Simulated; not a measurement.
## Energy of SnO2 along a strain of the cell

System: SnO2 (Imma, 6 atoms in the cell).
Method: DFT r2SCAN, scalar-relativistic, plane waves, PAW, no spin polarisation.

The 8 runs differ only in the geometry, by a strain of the cell at fixed fractional positions. Against run 4, the strain is εyy = η. The structure derives from a Materials Project entry.

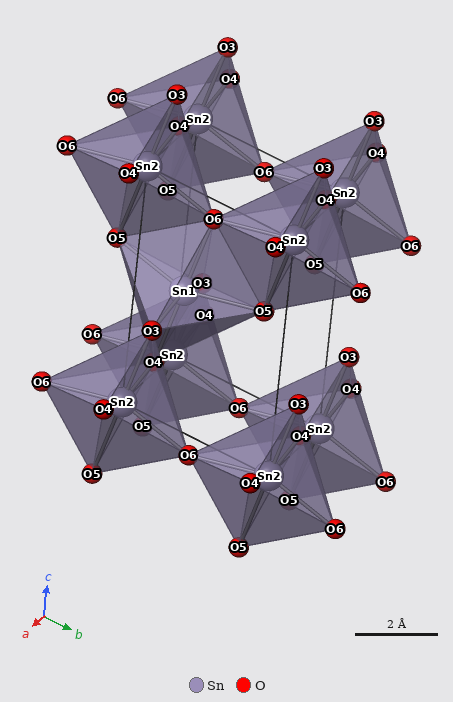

Figure 1. The structure of run 4 (polyhedral view of the reduced cell, seen slightly off an axis; polyhedra are completed across the faces of the cell; atoms are numbered from 1 in the order of the input). An atom can appear more than once, as a periodic image.

**Input of run 4**
```yaml
crystal:
  lattice:
    - [-1.9995434671, 2.0495320538, 5.1020851544]
    - [1.9995434671, -2.0495320538, 5.1020851544]
    - [1.9995434671, 2.0495320538, -5.1020851544]
  atoms:
    - { symbol: Sn, position: [0.75, 0.25, 0.5] }
    - { symbol: Sn, position: [0.0, 0.0, 0.0] }
    - { symbol: O, position: [0.796366328, 0.796366328, 0.0] }
    - { symbol: O, position: [0.953633672, 0.453633672, 0.5] }
    - { symbol: O, position: [0.203633672, 0.203633672, 0.0] }
    - { symbol: O, position: [0.546366328, 0.046366328, 0.5] }
basis:
  ecutwfc: 500
kpoints:
  mp_grid: { grid: [10, 10, 10] }
hamiltonian:
  xc: r2scan
scf:
  occupations: { method: gaussian, width: 0.05 }
output:
  forces: true
  stress: true
  eigenvalues: true
```

Command:
```bash
dft run input.yaml --threads 1 --pin off --max-ram 2560MiB --backend cpu --events-out ev --progress --plain --runs-dir out
```

Run 5 differs from it as follows:
```diff
-    - [-1.9995434671, 2.0495320538, 5.1020851544]
-    - [1.9995434671, -2.0495320538, 5.1020851544]
-    - [1.9995434671, 2.0495320538, -5.1020851544]
+    - [-1.9995434671, 2.0995206405, 5.1020851544]
+    - [1.9995434671, -2.0995206405, 5.1020851544]
+    - [1.9995434671, 2.0995206405, -5.1020851544]
```

**Results, with one run withheld**

```csv
run,strain parameter η (%),"free energy per atom, from the lowest run given (meV)",pressure (GPa),gap on the mesh (eV)
1,−9.7561,108.99,19.08,3.12
2,−7.3171,38.77,11.24,2.85
3,−4.8780,1.78,4.98,2.58
4,0.0000,0.00,−3.91,2.12
5,2.4390,?,?,?
6,4.8780,60.90,−9.32,1.72
7,6.0976,82.40,−10.27,1.59
8,7.3171,105.70,−11.09,1.48
```

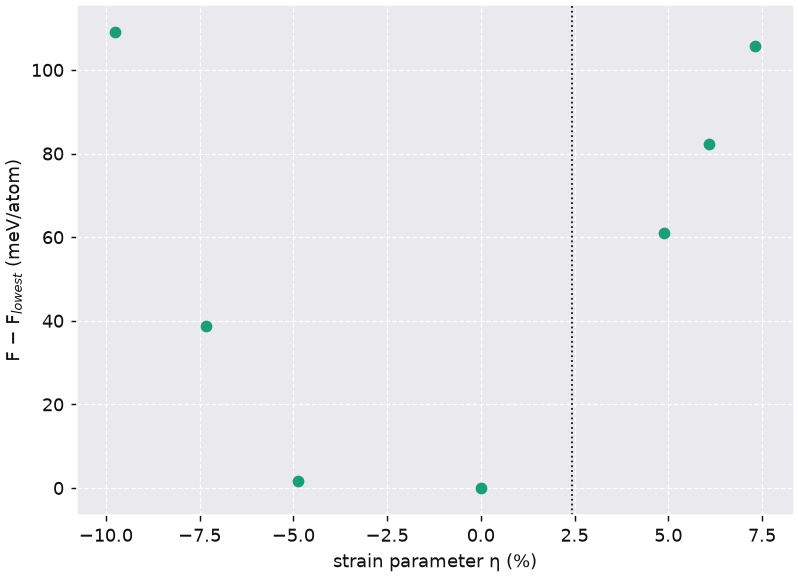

Figure 2. Free energy per atom of the runs given; the dotted line marks run 5.

What should run 5 give?

A cubic polynomial in the coordinate, fitted to the 7 runs given, misses them by at most 0.84 meV per atom. With x = η + 0.5226, it reads F = −4.3727 + 6.0211 x + 1.4548 x² − 0.056525 x³ (meV per atom). At run 5 it gives 24.75 meV per atom, and the run itself gives 24.64. The fit has its minimum at η = −2.3890 %. The gap on the mesh goes, without turning, from 3.12 eV in run 1 to 1.48 eV in run 8; run 5 has 1.92 eV. These are gaps of this functional on this mesh, which can miss the band edges; they aren't the measured gap.

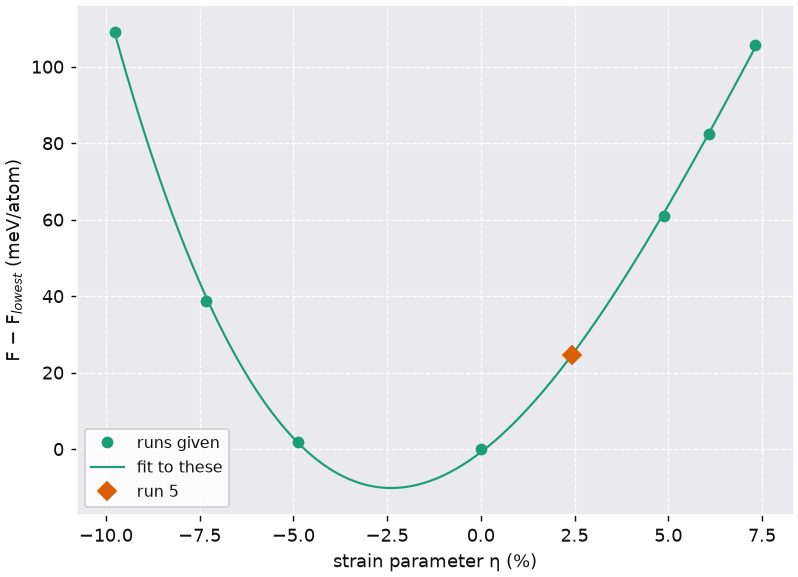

Figure 3. The fit and the withheld run.

**Output, shortened to warnings, some set-up lines, iterations and results (run 5)**
```
Basis set: ecut = 500 eV, 2187 PW (Γ), FFT grids on a1+a3, a2+a3, a3, exchange–correlation on 128×120×180 points (64 copies of the dense FFT grid, shifted against one another)
Symmetry: 8 space group operations
k-points: 171 of 1000
Initial density: superposition of atomic densities (neutral atoms: chi_scale 0, normalization atom), corrected by the library's trained network
[...]
SCF iter   1: F=—  HF=-14351.618663 eV  |F-HF|=—  |Δ(HF+E_count)|=         —  Δρ=1.08e-2  dr2=7.99e-2  dr2_τ=2.46e-1  ethr=1.77e-3  ⟨swp⟩=6.2  Hψ=24341  notcnv=0  defer=15
SCF iter   2: F=—  HF=-14351.710909 eV  |F-HF|=—  |Δ(HF+E_count)|=   9.22e-2  Δρ=6.13e-3  dr2=1.65e-2  dr2_τ=1.65e-3  ethr=1.54e-4  ⟨swp⟩=2.1  Hψ=10290  notcnv=0  defer=329
SCF iter   3: F=—  HF=-14351.710537 eV  |F-HF|=—  |Δ(HF+E_count)|=   3.72e-4  Δρ=1.56e-3  dr2=1.88e-3  dr2_τ=2.14e-4  ethr=3.17e-5  ⟨swp⟩=1.0  Hψ=5143  notcnv=0  defer=158
SCF iter   4: F=—  HF=-14351.710412 eV  |F-HF|=—  |Δ(HF+E_count)|=   1.25e-4  Δρ=5.02e-4  dr2=1.75e-4  dr2_τ=2.76e-5  ethr=3.61e-6  ⟨swp⟩=2.1  Hψ=7462  notcnv=0  defer=158
SCF iter   5: F=—  HF=-14351.710397 eV  |F-HF|=—  |Δ(HF+E_count)|=   1.56e-5  Δρ=1.56e-4  dr2=2.07e-5  dr2_τ=2.19e-6  ethr=3.36e-7  ⟨swp⟩=2.0  Hψ=7313  notcnv=0  defer=158
SCF iter   6: F=—  HF=-14351.710402 eV  |F-HF|=—  |Δ(HF+E_count)|=   5.31e-6  Δρ=6.06e-5  dr2=3.85e-6  dr2_τ=2.35e-7  ethr=3.98e-8  ⟨swp⟩=2.0  Hψ=7187  notcnv=0  defer=158
SCF iter   7: F=—  HF=-14351.710401 eV  |F-HF|=—  |Δ(HF+E_count)|=   4.15e-7  Δρ=1.27e-5  dr2=1.22e-7  dr2_τ=1.29e-8  ethr=7.40e-9  ⟨swp⟩=2.8  Hψ=10238  notcnv=0  defer=158
SCF iter   8: F=-14351.710402 eV  HF=-14351.710402 eV  |F-HF|=2.42e-8  |Δ(HF+E_count)|=   1.29e-7  Δρ=6.57e-6  dr2=3.95e-8  dr2_τ=2.35e-9  ethr=1.92e-10  ⟨swp⟩=9.8  Hψ=23911  …
SCF 1 converged in 8 iterations: F = -14351.710402 eV  dr2 = 3.95e-8
SCF converged after 8 iterations
Free energy (F): -14351.710402 eV
Harris-Foulkes:  -14351.710402 eV  (|F-HF|=2.42e-8)
Internal energy: -14351.710402 eV  (E = F + TS)
E sigma→0 (E₀):  -14351.710402 eV
Fermi energy:    6.952446 eV
--- Per-component energies (eV) ---
  E_band       = -291.059142
  E_kinetic    = 1079.220967
  E_local      = -3667.759110  (includes V_loc(G=0)·N_el)
  E_nonlocal   = 130.679203
  E_hartree    = 1831.155164
  E_xc         = -1033.896918
  E_vxc        = -620.533022  (∫ρ·V_xc dr)
  E_paw        = -8984.214762  (= ΣΔE_a)
  E_vpaw       = -914.657800  (= ΣTr[D̂ρ^β])
  E_aug_tail   = 0.004150  (compensation charges beyond the density's cutoff)
  E_vtau       = 39.672024  (kinetic-family band-sum trace: ∫τ·v_τ [+ j·A + Jᵃ·Aᵃ] dr)
  E_ewald      = -3708.241971
  E_core_change = 1.342876  (= ΣΔE_core)
  E_smearing   = -0.000000  (= −TS)
  E_closure    = 0.000000  (closes the sum)
  Σ components = -14351.710402   (vs F -14351.710402, Δ=0.00e0)
--- Forces (eV/Å), atoms counted from 1 ---
  atom   1  Sn     0.00000000     0.00000000    -0.96282338
  atom   2  Sn     0.00000000     0.00000000     0.96282338
  atom   3  O      0.00000000     0.00000000     0.08795358
  atom   4  O      0.00000000     0.00000000    -0.08795358
  atom   5  O      0.00000000     0.00000000    -0.08141366
  atom   6  O      0.00000000     0.00000000     0.08141366
  max |Σ_I F_I| component: 1.11e-16 eV/Å
--- Stress (GPa, compression-positive) ---
       -0.826634       0.000000       0.000000
        0.000000     -14.619098       0.000000
        0.000000       0.000000      -5.455778
  P = ⅓ Tr σ = -6.9672 GPa (-69.672 kbar)
```

Cost: 8 timed runs behind this (r2SCAN single point; inputs of 6 atoms) took 37 to 47 s of wall time each (median 44 s), on one thread of Intel Xeon at 2.7 GHz. The hosts were shared, and the program was a development build.
